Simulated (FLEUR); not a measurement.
# MgSe: 7 runs along one coordinate

System: MgSe (Fm-3m, 2 atoms in the cell).
Method: Kohn-Sham DFT of a periodic cell, PBE, all-electron, no spin polarisation (FLEUR MaX-R8.1 (later development tree)).

The 7 runs differ only in the geometry, by an even scaling of the cell at fixed fractional positions. The structure derives from an entry of the Crystallography Open Database.

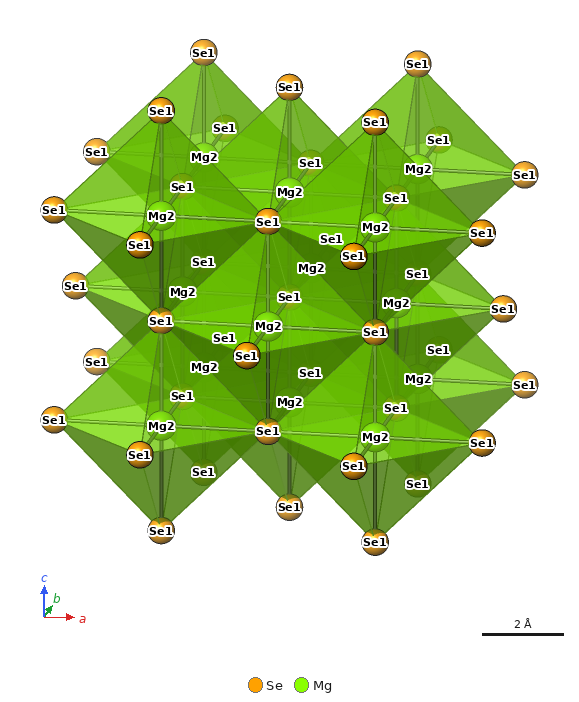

Figure 1. The structure of run 4 (polyhedral view of the cell 4 times as large as that of the calculation, set on its symmetry axes, seen slightly off an axis; polyhedra are completed across the faces of the cell; atoms are numbered from 1 in the order of the input).

**Input of run 4**
```
<?xml version="1.0" encoding="UTF-8" standalone="no"?>
<fleurInput fleurInputVersion="0.39">
   <comment>
      MgSe                                                                                                
   </comment>
   <calculationSetup>
      <cutoffs Kmax="4.52" Gmax="14.0" GmaxXC="14.0" numbands="0"/>
      <scfLoop itmax="60" minDistance="0.00001" maxIterBroyd="15" imix="Anderson" alpha="0.05" precondParam="0.0" spinf="2.0" sdNocoIR="T"/>
      <coreElectrons ctail="T" frcor="F" kcrel="0" coretail_lmax="0"/>
      <xcFunctional name="pbe" relativisticCorrections="F"/>
      <magnetism jspins="1"/>
      <soc l_soc="F" theta="0.0" phi="0.0" spav="F"/>
      <expertModes spex="0" secvar="F"/>
      <geometryOptimization l_f="T" forcealpha="1.0" forcemix="BFGS" epsdisp="0.0005" epsforce="0.0002"/>
      <ldaU l_linMix="F" mixParam="0.05" spinf="1.0"/>
   </calculationSetup>
   <cell>
      <bzIntegration valenceElectrons="26.0" mode="hist" fermiSmearingEnergy="0.00183747">
         <kPointListSelection listName="default-1"/>
         <!-- k-points included here -->
         <xi:include xmlns:xi="http://www.w3.org/2001/XInclude" href="kpts.xml"> </xi:include>
      </bzIntegration>
      <!-- symmetry operations included here -->
      <xi:include xmlns:xi="http://www.w3.org/2001/XInclude" href="sym.xml"> </xi:include>
      <bulkLattice scale="1.0">
         <bravaisMatrix>
            <row-1>    0.0000000000000000     5.1504485525972994     5.1504485525972994</row-1>
            <row-2>    5.1504485525972994     0.0000000000000000     5.1504485525972994</row-2>
            <row-3>    5.1504485525972994     5.1504485525972994     0.0000000000000000</row-3>
         </bravaisMatrix>
      </bulkLattice>
   </cell>
   <atomSpecies>
      <species name="Selenium (Se)" element="Se" atomicNumber="34">
         <mtSphere radius="2.46" gridPoints="837" logIncrement="0.015"/>
         <atomicCutoffs lmax="10" lnonsphr="8"/>
         <electronConfig flipSpins="F">
            <coreConfig>(1s1/2) (2s1/2) (2p1/2) (2p3/2) (3s1/2) (3p1/2) (3p3/2)</coreConfig>
            <valenceConfig>(3d3/2) (3d5/2) (4s1/2) (4p1/2) (4p3/2)</valenceConfig>
            <stateOccupation state="(4p1/2)" spinUp="0.666667" spinDown="0.666667"/>
            <stateOccupation state="(4p3/2)" spinUp="1.333333" spinDown="1.333333"/>
         </electronConfig>
         <energyParameters s="4" p="4" d="4" f="4"/>
         <lo type="SCLO" l="2" n="3" eDeriv="0"/>
         <lo type="SCLO" l="0" n="4" eDeriv="2"/>
         <lo type="SCLO" l="1" n="4" eDeriv="2"/>
         <lo type="SCLO" l="3" n="4" eDeriv="2"/>
      </species>
      <species name="Magnesium (Mg)" element="Mg" atomicNumber="12">
         <mtSphere radius="2.17" gridPoints="741" logIncrement="0.015"/>
         <atomicCutoffs lmax="9" lnonsphr="7"/>
         <electronConfig flipSpins="F">
            <coreConfig>(1s1/2)</coreConfig>
            <valenceConfig>(2s1/2) (2p1/2) (2p3/2) (3s1/2)</valenceConfig>
         </electronConfig>
         <energyParameters s="3" p="2" d="3" f="4"/>
         <lo type="SCLO" l="0" n="2" eDeriv="0"/>
         <lo type="HELO" l="1" n="3" eDeriv="0"/>
         <lo type="HELO" l="1" n="3" eDeriv="1"/>
         <lo type="SCLO" l="2" n="3" eDeriv="2"/>
         <lo type="SCLO" l="3" n="4" eDeriv="2"/>
      </species>
   </atomSpecies>
   <atomGroups>
      <atomGroup species="Selenium (Se)">
         <relPos label="                   1">1.000/2.000 1.000/2.000 1.000/2.000</relPos>
         <force calculate="T" relaxXYZ="TTT"/>
      </atomGroup>
      <atomGroup species="Magnesium (Mg)">
         <relPos label="                   2">.0000000000 .0000000000 .0000000000</relPos>
         <force calculate="T" relaxXYZ="TTT"/>
      </atomGroup>
   </atomGroups>
   <output dos="F" band="F" slice="F">
      <checks vchk="F" cdinf="F"/>
      <bandDOS minEnergy="-.5*Htr" maxEnergy="0.5*Htr" sigma="0.015" storeEVData="T"/>
      <vacuumDOS vacdos="F" integ="F" star="F" nstars="0" locx1="0.0" locy1="0.0" locx2="0.0" locy2="0.0" nstm="0" tworkf="0.0"/>
      <unfoldingBand unfoldBand="F" supercellX="1" supercellY="1" supercellZ="1"/>
      <plotting iplot="0" polar="F">
         <plot TwoD="T" vec1="  1.0  0.0  0.0" vec2="  0.0  1.0  0.0" vec3="  0.0  0.0  1.0" zero="  0.0  0.0  0.0" file="plot"/>
      </plotting>
      <chargeDensitySlicing numkpt="0" minEigenval="0.0" maxEigenval="0.0" nnne="0" pallst="F"/>
      <specialOutput eonly="F"/>
      <moessbauerParams electricFieldGradient="T" isomerShift="T" coreHyperfine="T" valenceHyperfine="T"/>
      <magneticCircularDichroism mcd="F" energyLo="-10.0" energyUp="0.0"/>
   </output>
  <!-- We include the file relax.xml here to enable relaxations (see documentation) -->
  <xi:include xmlns:xi="http://www.w3.org/2001/XInclude" href="relax.xml"> <xi:fallback/> </xi:include>
</fleurInput>
```

Command:
```bash
inpgen -f crystal.txt -profile fastHighL; fleur_MPI
```

Run 2 has the same physical settings and fractional positions; its lattice vectors (Å) are:
```
   0.000000    2.688664    2.688664
   2.688664    0.000000    2.688664
   2.688664    2.688664    0.000000
```

**Results, with one run withheld**

```csv
run,volume per atom (Å³),"free energy per atom, from the lowest run given (meV)",gap on the mesh (eV)
1,19.031,36.46,1.92
2,19.436,?,?
3,19.841,10.66,1.85
4,20.246,3.74,1.82
5,20.651,0.29,1.79
6,21.056,0.00,1.75
7,21.461,2.57,1.72
```

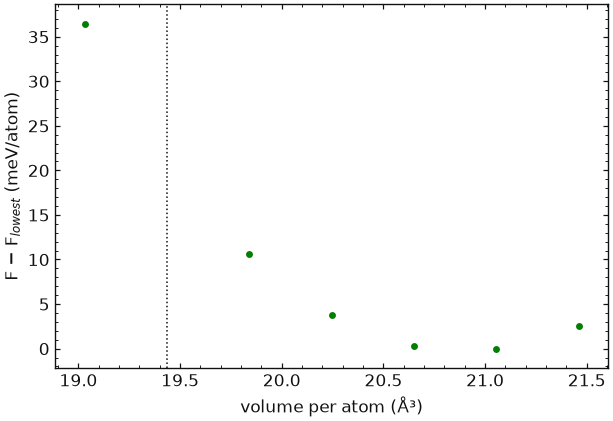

Figure 2. Free energy per atom of the runs given; the dotted line marks run 2.

Estimate the energy of run 2 from the others.

A cubic polynomial in V^(−2/3) (the Birch–Murnaghan form), fitted to the 6 runs given, misses them by under 0.01 meV per atom. With x = V^(−2/3) − 0.13414 Å⁻², it reads F = 2.4848 + 2364.6 x + 5.1299e+05 x² + 1.4314e+05 x³ (meV per atom). At run 2 it gives 21.44 meV per atom, and the run itself gives 21.42. The fit has its minimum at 20.891 Å³ per atom, where V d²F/dV² gives 60.7 GPa: the bulk modulus at this level, since symmetry fixes the shape and the positions. The gap on the mesh goes, without turning, from 1.92 eV in run 1 to 1.72 eV in run 7; run 2 has 1.89 eV. These are gaps of this functional on this mesh, which can miss the band edges; they aren't the measured gap.

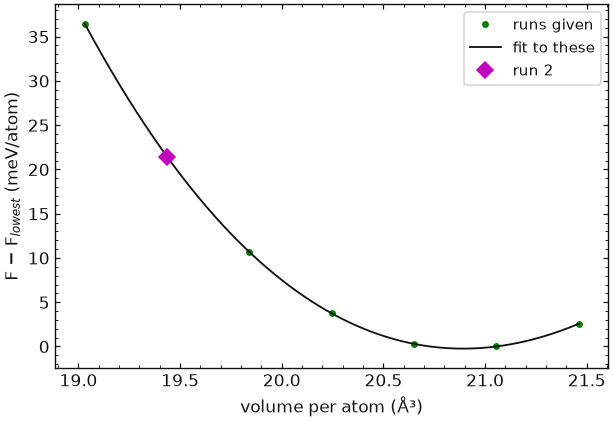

Figure 3. The fit and the withheld run.

**Output (run 2)**
```
Welcome to FLEUR        (www.flapw.de)
      MaX-Release 8.1          (www.max-centre.eu)

 ========== k-point set info ==========
 Selected k-point list: default-1
 k-point list type: mesh
 8 x 8 x 8
 Number of k points: 29

 ------------Calculation Setup---------------------------
 Number of MPI-tasks      :            1
 Number of PE/node        :            1
 Number of OMP-threads    :            1
 Most efficient MPI parallelization for:
           1          29
 Additional eigenvalue parallelization possible
 Number of basis functions:          489
 Approximate size of matrices (H+S) per k-point:         0.004 GB
 --------------------------------------------------------

 Iteration:     1   Distance:       5.69560542 me/bohr^3

 Iteration:     2   Distance:       5.22917555 me/bohr^3

 Iteration:     3   Distance:       2.47268558 me/bohr^3

 Iteration:     4   Distance:       0.97143131 me/bohr^3

 Iteration:     5   Distance:       0.96002535 me/bohr^3

 Iteration:     6   Distance:       0.13733979 me/bohr^3

 Iteration:     7   Distance:       0.12772767 me/bohr^3

 Iteration:     8   Distance:       0.02762543 me/bohr^3

 Iteration:     9   Distance:       0.00875052 me/bohr^3

 Iteration:    10   Distance:       0.00425908 me/bohr^3

 Iteration:    11   Distance:       0.00066350 me/bohr^3

 Iteration:    12   Distance:       0.00044866 me/bohr^3

 Iteration:    13   Distance:       0.00002935 me/bohr^3

 Iteration:    14   Distance:       0.00000777 me/bohr^3

 ********************************************************************
 Run finished successfully
 Stop message:
   all done
 ********************************************************************
```

Wall-clock times with 2 atoms in the input: PBE equation of state (6 runs), 29 to 38 s each; PBE single point, 50 s. They ran on one thread of Arm Neoverse V2. This isn't a like-for-like benchmark. The hosts were shared with other jobs.
